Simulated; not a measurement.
## Geometry relaxation, with input and output: Sn12Se25 (charge −2) (part 3 of 3)

Sn12Se25 (defect cell, 37 atoms in the cell, total charge −2); DFT PBE, scalar-relativistic, plane waves, PAW, no spin polarisation; cutoff 420 eV, 2×2×2 k-mesh, Gaussian smearing of 0.01 eV. The structure derives from a Materials Project entry. It belongs to a series of runs on one base structure; here: Se interstitial, charge -2, atoms relaxed at the host's cell.

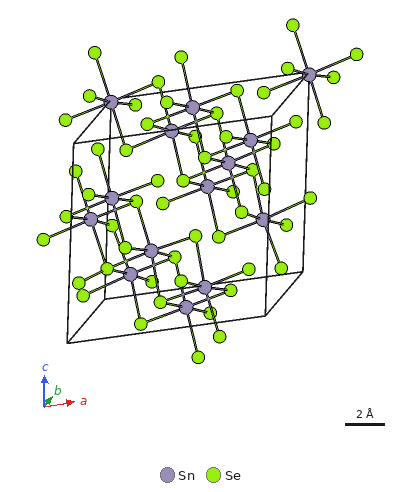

Figure 1. The geometry at step 4 of the log (ball-and-stick view of the cell of the calculation, seen slightly off an axis; bonded neighbours outside the cell are drawn too).

## Trajectory as extended XYZ, continued
```
37
Lattice="-3.8717 -6.7059 6.9711 7.7433 0.0000 6.9711 -3.8717 6.7059 6.9711" Properties=species:S:1:pos:R:3:forces:R:3 step=2 energy=-209014.39419 accepted=F
Sn   -1.9346   -3.3788    6.7809   -0.0184  -0.1066   0.0214
Sn    3.8094   -0.0872   13.9107    0.0373   0.0376   0.0006
Sn   -3.8657   -0.0218   13.9120   -0.0403   0.0849  -0.0600
Sn    1.9404   -3.3486    7.0008   -0.0547  -0.0404  -0.0150
Sn    1.7676   -3.3505   13.6753    0.1043  -0.0631  -0.0059
Sn   -0.0072   -0.1091   -0.1462    0.1378   0.2569   0.0212
Sn   -0.0767   -0.0648    7.1599   -0.0424   0.0165   0.0208
Sn   -0.0177   -0.0135   13.9036   -0.0173   0.0720  -0.0161
Sn   -1.9657    3.3124    6.9973    0.0752  -0.0976   0.0355
Sn    4.0067   -0.0906    7.2427   -0.1042   0.0542  -0.0257
Sn   -1.9780   -3.3300   14.0894   -0.0700  -0.0029   0.0455
Sn    1.9323    3.3022   13.9805   -0.0547  -0.1822   0.0030
Se   -0.1744   -2.2101   12.2230    0.0174  -0.0457   0.1426
Se   -1.9338    1.1341   12.3142   -0.0015  -0.0459   0.0752
Se    1.8457   -5.7260   12.2484   -0.0287   0.0306   0.2470
Se    3.8377   -2.2491   12.1649   -0.0289   0.0290   0.1835
Se   -3.8842   -2.2601   12.3619    0.0506  -0.1093  -0.0182
Se    1.9860    1.0243    5.6965   -0.1353   0.0386  -0.1727
Se    1.9092    1.1234   12.3043   -0.0169  -0.1289   0.0880
Se   -5.7666    1.0267   12.2143   -0.0144   0.0566   0.1101
Se    0.0317    4.5053   12.4061   -0.0818  -0.0312   0.1754
Se   -1.9807    1.0481    5.4238    0.1621   0.0600   0.0057
Se    3.8422    4.3476   12.2934    0.0128   0.0399   0.0575
Se    0.0291   -2.2026    5.3404    0.0494   0.0722   0.1428
Se   -2.0404   -1.2578    8.5875    0.0248   0.0138  -0.0752
Se   -3.9052    2.1331    8.5853   -0.0076   0.1349   0.0114
Se   -0.0294   -4.4760    8.5209   -0.0143  -0.0618  -0.0393
Se    1.9160   -1.1749    8.7350    0.0149  -0.0964  -0.1375
Se    1.8679   -1.2509   15.4887    0.0389   0.1303  -0.2437
Se   -3.9640   -4.4584    8.3354    0.0279  -0.0850  -0.2209
Se   -0.0844    2.2343    8.7004   -0.0404   0.0032  -0.1143
Se   -0.0076    2.1738   15.5707   -0.0071   0.0494  -0.0568
Se   -1.9347    5.5682    8.5292   -0.1467  -0.0494   0.1261
Se    3.9223    2.2913    8.6535    0.0388  -0.0205  -0.1842
Se   -1.9386   -1.0782   15.5892   -0.0160   0.0102  -0.0703
Se    5.9269   -1.2157    8.6758    0.1465  -0.0321   0.0621
Se    0.9593    1.6252    3.5472    0.0029   0.0083  -0.1196
37
Lattice="-3.8717 -6.7059 6.9711 7.7433 0.0000 6.9711 -3.8717 6.7059 6.9711" Properties=species:S:1:pos:R:3:forces:R:3 step=3 energy=-209014.46827
Sn   -1.9240   -3.3743    6.7884    0.0174  -0.0025   0.0034
Sn    3.8497   -0.0451   13.9082    0.0027  -0.0041  -0.0068
Sn   -3.8925   -0.0431   13.9131   -0.0022  -0.0145  -0.0038
Sn    1.9116   -3.3872    7.0070    0.0011   0.0046   0.0035
Sn    1.7960   -3.3393   13.6720   -0.0512   0.0155  -0.0318
Sn    0.0046   -0.0788   -0.1384   -0.0116  -0.0540   0.0220
Sn   -0.0590   -0.0536    7.1578   -0.0065   0.0024  -0.0074
Sn   -0.0272   -0.0114   13.9030    0.0008  -0.0063  -0.0095
Sn   -1.9596    3.3178    7.0055   -0.0064   0.0128   0.0077
Sn    3.9770   -0.1030    7.2471    0.0305  -0.0056   0.0228
Sn   -1.9830   -3.3456   14.0821    0.0071   0.0111  -0.0184
Sn    1.9218    3.2822   13.9843   -0.0033   0.0144   0.0018
Se   -0.1644   -2.2244   12.2452   -0.0113   0.0044   0.0023
Se   -1.9536    1.1074   12.3207    0.0056  -0.0001  -0.0096
Se    1.8310   -5.7197   12.2989    0.0134  -0.0101  -0.0277
Se    3.8567   -2.2251   12.1954    0.0009   0.0012  -0.0143
Se   -3.8854   -2.2850   12.3556    0.0031   0.0093   0.0010
Se    1.9774    1.0255    5.6492   -0.0077  -0.0076   0.0071
Se    1.9139    1.1030   12.3136   -0.0068   0.0059  -0.0060
Se   -5.7718    1.0428   12.2274    0.0172   0.0026  -0.0217
Se   -0.0037    4.4817   12.4436    0.0124  -0.0131  -0.0125
Se   -1.9306    1.0826    5.4170   -0.0124  -0.0192  -0.0081
Se    3.8405    4.3667   12.3126   -0.0001   0.0008   0.0150
Se    0.0421   -2.1883    5.3671   -0.0061  -0.0112  -0.0100
Se   -2.0220   -1.2394    8.5790   -0.0015  -0.0008   0.0056
Se   -3.9012    2.1647    8.5966    0.0021  -0.0051   0.0100
Se   -0.0510   -4.5094    8.5274    0.0106   0.0084   0.0134
Se    1.9065   -1.2084    8.7183   -0.0043   0.0047   0.0140
Se    1.8966   -1.2168   15.4423   -0.0089   0.0248   0.0160
Se   -3.9593   -4.4537    8.2945    0.0284   0.0014   0.0279
Se   -0.0806    2.2331    8.6918   -0.0082   0.0029   0.0113
Se   -0.0235    2.1709   15.5719    0.0125  -0.0082   0.0068
Se   -1.9705    5.5578    8.5624    0.0104   0.0051  -0.0094
Se    3.9338    2.2837    8.6127   -0.0112   0.0193   0.0262
Se   -1.9477   -1.0922   15.5743   -0.0036   0.0037   0.0020
Se    5.9376   -1.2145    8.6743   -0.0018   0.0066  -0.0158
Se    0.9543    1.6339    3.4949   -0.0111   0.0006  -0.0073
37
Lattice="-3.8717 -6.7059 6.9711 7.7433 0.0000 6.9711 -3.8717 6.7059 6.9711" Properties=species:S:1:pos:R:3:forces:R:3 step=4 energy=-209014.47008
Sn   -1.9156   -3.3779    6.7918   -0.0110  -0.0040  -0.0053
Sn    3.8465   -0.0480   13.9041   -0.0044  -0.0089  -0.0003
Sn   -3.8902   -0.0422   13.9088   -0.0003   0.0055  -0.0036
Sn    1.9166   -3.3836    7.0130    0.0035   0.0105   0.0040
Sn    1.7827   -3.3353   13.6575    0.0153  -0.0078   0.0133
Sn    0.0074   -0.0876   -0.1240   -0.0001   0.0112   0.0000
Sn   -0.0641   -0.0539    7.1536    0.0143   0.0018   0.0003
Sn   -0.0294   -0.0084   13.8908    0.0026  -0.0016   0.0044
Sn   -1.9600    3.3156    7.0089   -0.0036   0.0015   0.0051
Sn    3.9826   -0.0972    7.2603   -0.0330   0.0192  -0.0191
Sn   -1.9874   -3.3452   14.0690    0.0015  -0.0099  -0.0034
Sn    1.9215    3.2826   13.9977   -0.0016  -0.0060  -0.0024
Se   -0.1727   -2.2224   12.2315   -0.0143   0.0113  -0.0080
Se   -1.9532    1.1151   12.3158   -0.0004  -0.0058   0.0014
Se    1.8379   -5.7278   12.3011   -0.0071  -0.0038   0.0052
Se    3.8591   -2.2290   12.1940    0.0007   0.0034  -0.0026
Se   -3.8907   -2.2830   12.3515    0.0022  -0.0076  -0.0082
Se    1.9759    1.0169    5.6487    0.0157  -0.0061   0.0143
Se    1.9133    1.1112   12.3118    0.0012  -0.0032   0.0008
Se   -5.7697    1.0396   12.2282    0.0043  -0.0008  -0.0010
Se    0.0042    4.4830   12.4521    0.0002   0.0029   0.0078
Se   -1.9369    1.0789    5.4141    0.0059  -0.0004  -0.0016
Se    3.8386    4.3641   12.3241    0.0002   0.0045  -0.0022
Se    0.0448   -2.1931    5.3665   -0.0024   0.0015   0.0007
Se   -2.0245   -1.2403    8.5786    0.0004   0.0052  -0.0030
Se   -3.8977    2.1588    8.6017   -0.0017   0.0018  -0.0028
Se   -0.0427   -4.5094    8.5322    0.0000  -0.0021  -0.0009
Se    1.9023   -1.2026    8.7229    0.0084  -0.0051   0.0035
Se    1.8885   -1.2104   15.4365   -0.0012  -0.0004  -0.0077
Se   -3.9539   -4.4502    8.2957   -0.0138  -0.0015  -0.0111
Se   -0.0813    2.2333    8.6898    0.0011  -0.0015  -0.0033
Se   -0.0217    2.1637   15.5765   -0.0002   0.0001  -0.0007
Se   -1.9599    5.5566    8.5655   -0.0007   0.0000   0.0043
Se    3.9275    2.2999    8.6153    0.0050  -0.0111  -0.0045
Se   -1.9477   -1.0914   15.5649    0.0024  -0.0007  -0.0029
Se    5.9376   -1.2124    8.6867    0.0122  -0.0005   0.0061
Se    0.9528    1.6270    3.4798   -0.0014   0.0085   0.0236
37
Lattice="-3.8717 -6.7059 6.9711 7.7433 0.0000 6.9711 -3.8717 6.7059 6.9711" Properties=species:S:1:pos:R:3:forces:R:3 step=5 energy=-209014.47048
Sn   -1.9194   -3.3786    6.7912    0.0023   0.0023   0.0003
Sn    3.8476   -0.0494   13.8993    0.0024   0.0013  -0.0020
Sn   -3.8903   -0.0424   13.9067    0.0043  -0.0029  -0.0035
Sn    1.9161   -3.3828    7.0164    0.0008  -0.0043  -0.0020
Sn    1.7847   -3.3371   13.6554   -0.0016   0.0023  -0.0014
Sn    0.0063   -0.0844   -0.1235    0.0014  -0.0081   0.0019
Sn   -0.0601   -0.0546    7.1575   -0.0058   0.0002  -0.0006
Sn   -0.0289   -0.0092   13.8920   -0.0010   0.0016  -0.0003
Sn   -1.9607    3.3166    7.0098   -0.0017  -0.0023  -0.0015
Sn    3.9796   -0.0966    7.2597    0.0087  -0.0038   0.0046
Sn   -1.9860   -3.3468   14.0692   -0.0006   0.0064  -0.0002
Sn    1.9218    3.2824   13.9951    0.0004  -0.0005   0.0006
Se   -0.1749   -2.2202   12.2313    0.0005  -0.0033  -0.0011
Se   -1.9521    1.1154   12.3172   -0.0011   0.0005   0.0001
Se    1.8353   -5.7297   12.3006    0.0005  -0.0013  -0.0007
Se    3.8597   -2.2297   12.1890   -0.0008   0.0013   0.0025
Se   -3.8910   -2.2856   12.3504    0.0021   0.0021   0.0025
Se    1.9781    1.0164    5.6502   -0.0005   0.0001  -0.0022
Se    1.9125    1.1101   12.3099    0.0004   0.0007   0.0010
Se   -5.7704    1.0404   12.2271   -0.0004  -0.0001   0.0001
Se    0.0018    4.4835   12.4539    0.0009   0.0005  -0.0022
Se   -1.9322    1.0791    5.4147   -0.0038  -0.0015   0.0003
Se    3.8391    4.3669   12.3233    0.0024  -0.0001   0.0007
Se    0.0447   -2.1922    5.3699    0.0011  -0.0018  -0.0005
Se   -2.0258   -1.2390    8.5769    0.0019  -0.0024   0.0025
Se   -3.8990    2.1575    8.5988    0.0008   0.0018   0.0011
Se   -0.0449   -4.5114    8.5314   -0.0022   0.0008   0.0029
Se    1.9060   -1.2048    8.7282   -0.0034   0.0028  -0.0031
Se    1.8907   -1.2121   15.4327   -0.0006   0.0037   0.0013
Se   -3.9585   -4.4493    8.2977    0.0032   0.0012   0.0018
Se   -0.0802    2.2339    8.6901   -0.0006   0.0004   0.0016
Se   -0.0199    2.1637   15.5765   -0.0002  -0.0021   0.0001
Se   -1.9592    5.5587    8.5655   -0.0047   0.0006   0.0005
Se    3.9295    2.2970    8.6142   -0.0010   0.0022   0.0023
Se   -1.9473   -1.0925   15.5640    0.0005  -0.0017   0.0010
Se    5.9396   -1.2127    8.6850   -0.0019   0.0031  -0.0015
Se    0.9486    1.6346    3.4893   -0.0026   0.0003  -0.0066
```

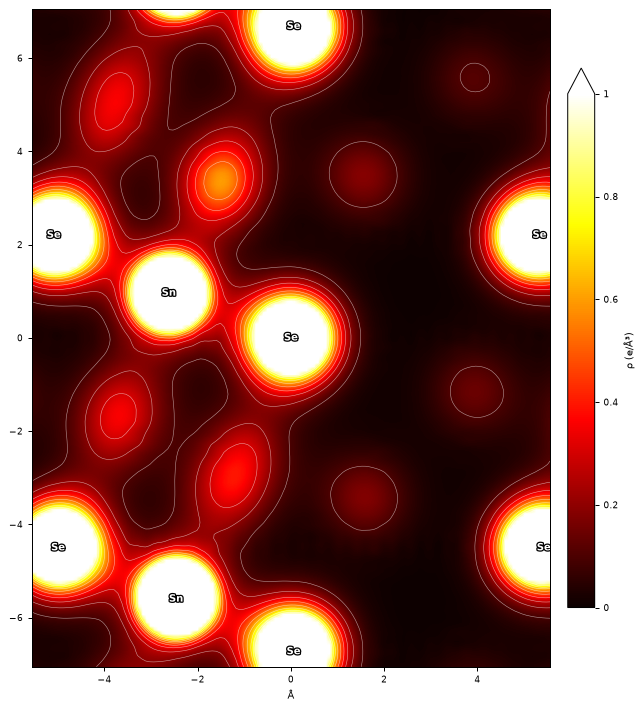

Figure 2. Valence charge density (pseudo) on the (011) plane of the calculation cell. Sn–Se (2.76 Å): ρ at the midpoint is about 0.36 e/Å³. Sn–Se (2.80 Å): ρ at the midpoint is about 0.34 e/Å³. Away from the nuclei the density in this plane falls to 0.004 e/Å³ at its lowest. The plotted fields are those of the smooth pseudo-waves, so they aren't physical inside the PAW spheres.

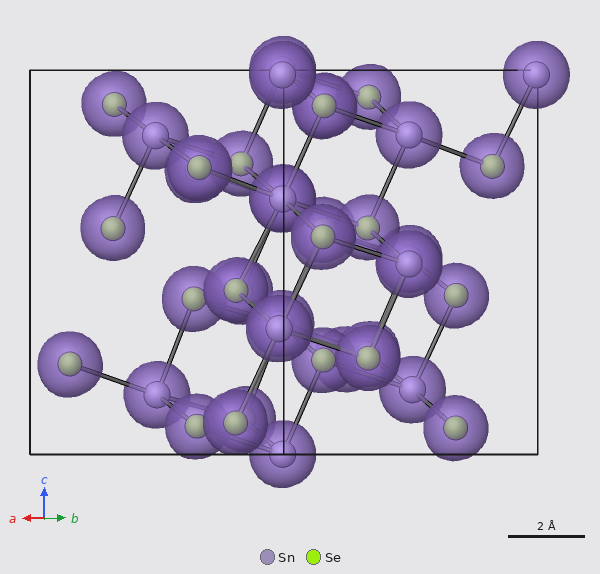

Figure 3. Isosurface of the valence charge density (pseudo) at 0.8 e/Å³ (purple), seen along [110]. Sticks mark near contacts. The outline is the calculation cell. At this value the density breaks into separate islands; it holds about 70 % of the electrons treated as valence (semicore included). It is pinched off along the Se–Se (2.47 Å), Sn–Se (2.67 Å), Sn–Se (2.72 Å) and Sn–Se (2.76 Å) contacts. On the grid the lowest density along these lines, outside the cores, is 0.5 e/Å³ (Se–Se, 2.47 Å), 0.42 e/Å³ (Sn–Se, 2.67 Å), 0.38 e/Å³ (Sn–Se, 2.72 Å) and 0.35 e/Å³ (Sn–Se, 2.76 Å).

The run was set up as follows.

## The input
```yaml
crystal:
  lattice:
    - [-3.871672315, -6.70593316, 6.9711010488]
    - [7.7433446302, 1.0e-10, 6.9711010488]
    - [-3.8716723151, 6.70593316, 6.9711010488]
  atoms:
    - { symbol: Sn, position: [0.6587556472, 0.1599369749, 0.1557639176] }
    - { symbol: Sn, position: [0.5021888468, 0.9966174868, 0.4964170335] }
    - { symbol: Sn, position: [0.8363544947, 0.330421623, 0.8295427865] }
    - { symbol: Sn, position: [0.5059804824, 0.4995858942, -0.0001832807] }
    - { symbol: Sn, position: [0.826677712, 0.8100016994, 0.3299087828] }
    - { symbol: Sn, position: [-0.0037226448, -0.0054402278, -0.0129063555] }
    - { symbol: Sn, position: [0.3484828973, 0.336441074, 0.340974604] }
    - { symbol: Sn, position: [0.6668118722, 0.6624478662, 0.6658480868] }
    - { symbol: Sn, position: [0.1722357658, 0.1658705611, 0.6666099715] }
    - { symbol: Sn, position: [0.1820283236, 0.687061121, 0.1657372002] }
    - { symbol: Sn, position: [1.0086323244, 0.5021199937, 0.5108291181] }
    - { symbol: Sn, position: [0.3411801355, 0.8339741036, 0.8299346046] }
    - { symbol: Se, position: [0.760658497, 0.5737742622, 0.4260826017] }
    - { symbol: Se, position: [0.5912249533, 0.4212173775, 0.7556285602] }
    - { symbol: Se, position: [0.9351545676, 0.7461124363, 0.0856084588] }
    - { symbol: Se, position: [0.586574171, 0.9146086165, 0.2521812873] }
    - { symbol: Se, position: [0.9285740411, 0.2570098546, 0.5874509894] }
    - { symbol: Se, position: [0.1077701885, 0.4374609089, 0.262741538] }
    - { symbol: Se, position: [0.4249829429, 0.7535697195, 0.5879229361] }
    - { symbol: Se, position: [0.755383868, 0.0881057219, 0.9106925103] }
    - { symbol: Se, position: [0.2625200409, 0.5931997443, 0.9289920403] }
    - { symbol: Se, position: [0.2600699293, 0.0934093986, 0.4227714147] }
    - { symbol: Se, position: [0.0972425854, 0.9185656591, 0.7486332627] }
    - { symbol: Se, position: [0.4183014896, 0.2607140137, 0.0924392425] }
    - { symbol: Se, position: [0.5887625557, 0.2363843121, 0.4053544444] }
    - { symbol: Se, position: [0.417208396, 0.0749367354, 0.7405156047] }
    - { symbol: Se, position: [0.7461439668, 0.4038112898, 0.0740857171] }
    - { symbol: Se, position: [0.4215933573, 0.5813529363, 0.2439648751] }
    - { symbol: Se, position: [0.745924316, 0.9026920549, 0.5671623415] }
    - { symbol: Se, position: [0.8988362596, 0.0569786804, 0.2314446062] }
    - { symbol: Se, position: [0.2526012524, 0.4082877139, 0.5853579611] }
    - { symbol: Se, position: [0.5833087166, 0.7424422442, 0.9079449354] }
    - { symbol: Se, position: [0.082534534, 0.2378787463, 0.9088836096] }
    - { symbol: Se, position: [0.0732845213, 0.7499572288, 0.4103152458] }
    - { symbol: Se, position: [0.9107000878, 0.5777317573, 0.7470752008] }
    - { symbol: Se, position: [0.2483347793, 0.925752779, 0.0683973796] }
    - { symbol: Se, position: [0.0041101476, 0.2492363944, 0.2472702894] }
  host:
    lattice:
      - [3.8716723151, 0.0, 0.0]
      - [-1.9358361576, 3.35296658, 0.0]
      - [0.0, 0.0, 6.9711010488]
    atoms:
      - { symbol: Sn, position: [0.0, 0.0, 0.0] }
      - { symbol: Se, position: [0.6666666667, 0.3333333333, 0.7712614531] }
      - { symbol: Se, position: [0.3333333333, 0.6666666667, 0.2287385469] }
total_charge: -2
basis:
  ecutwfc: 420
  xc_grid: 2
kpoints:
  mp_grid: { grid: [2, 2, 2], shift: [0.5, 0.5, 0.5] }
hamiltonian:
  xc: pbe
scf:
  occupations: { method: gaussian, width: 0.01 }
output:
  forces: true
  stress: false
  eigenvalues: true
  charged_corrections:
    defect_position: [0.16666667, 0.16666667, 0.16666667]
    epsilon: [[20.9559, 0.0, 0.0], [0.0, 20.9559, 0.0], [0.0, 0.0, 5.144]]
  write_density: true
  write_potential: true
  elf: true
  volumetric_format: npy
relax:
  adjacent_minimum: "off"
  f_tol: 0.025
  max_steps: 45
```

Run as:
```bash
dft run input.yaml --threads 4 --pin off --max-ram 10240MiB --backend cpu --events-out ev --progress --plain --runs-dir out
```

## Summary

- outcome: converged
- electrons treated: 570
- free energy: −209014.4705 eV
- Fermi energy: 7.366 eV
- gap on the k-point mesh: none (metallic)
- final volume: 1085.95 Å³
- largest force (length of the vector) at the end: 0.011 eV/Å
- hardware: 4 threads of Oxide Virtual Turin-like (Zen 5), 32 GiB of memory available, shared host
- wall time: 4.2 min (CPU time 14 min)
- peak memory: 6.2 GiB

The cell is charged and computed with a neutralising background, so its energy and pressure depend on the cell and aren't those of a real crystal.
